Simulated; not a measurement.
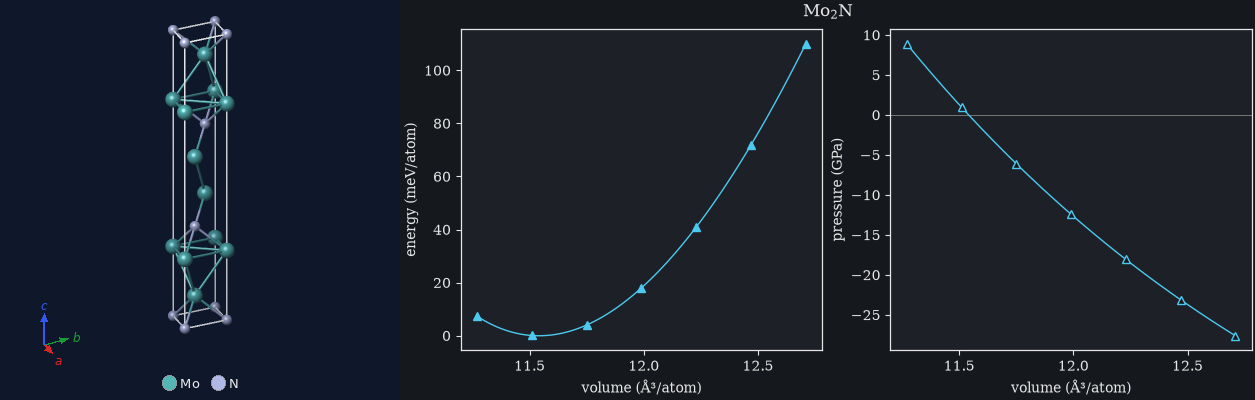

The picture above shows the energy and pressure against volume for Mo₂N, space group R-3m (No. 166). The conventional cell is drawn beside the plot.

Structure:
```
Mo N
1.0
     1.44078    0.83184    5.00210
    -1.44078    0.83184    5.00210
     0.00000   -1.66367    5.00210
Mo N
2 1
Direct
  0.75711 0.75711 0.75711
  0.24289 0.24289 0.24289
  0.00000 0.00000 0.00000
```

Computed with an electronic-structure code: plane-wave DFT, no spin polarisation; energies at scaled volumes of the given cell, shape and fractions fixed, counted from the fit's minimum, third-order Birch-Murnaghan fit. Level: LDA.

```
       setting        value
        k mesh     11×11×11
   occupations  Fermi–Dirac
smearing width      0.05 eV
    potentials   built-in PAW
   wave cutoff       420 eV
density cutoff      1680 eV
```

> Give the fitted equation-of-state parameters.

A third-order Birch–Murnaghan fit gives V0 = 11.54 Å³/atom, B0 = 355 GPa and B′ = 4.4.

> Read off the course of the pressure.

It falls from 8.87 GPa at volume 11.27 Å³/atom to −27.62 GPa at 12.71 Å³/atom, and changes sign near 11.54 Å³/atom.

Limits of the calculation: shape and atomic fractions are frozen while scaling, which makes layered, chain and framework solids too stiff.

The computed values:

```
volume (Å³/atom)  energy (meV/atom)  pressure (GPa)
           11.27                  7            8.87
           11.51                  0            0.96
           11.75                  4           -6.11
           11.99                 18          -12.43
           12.23                 41          -18.08
           12.47                 72          -23.12
           12.71                110          -27.62
```

Cost: the LDA equation of state behind this (3 atoms in its input) took 79 s of wall time on 2 threads of Intel Xeon at 2.5 GHz (Skylake/Cascade Lake). The host was shared, so the time is rough. The program was a development build.
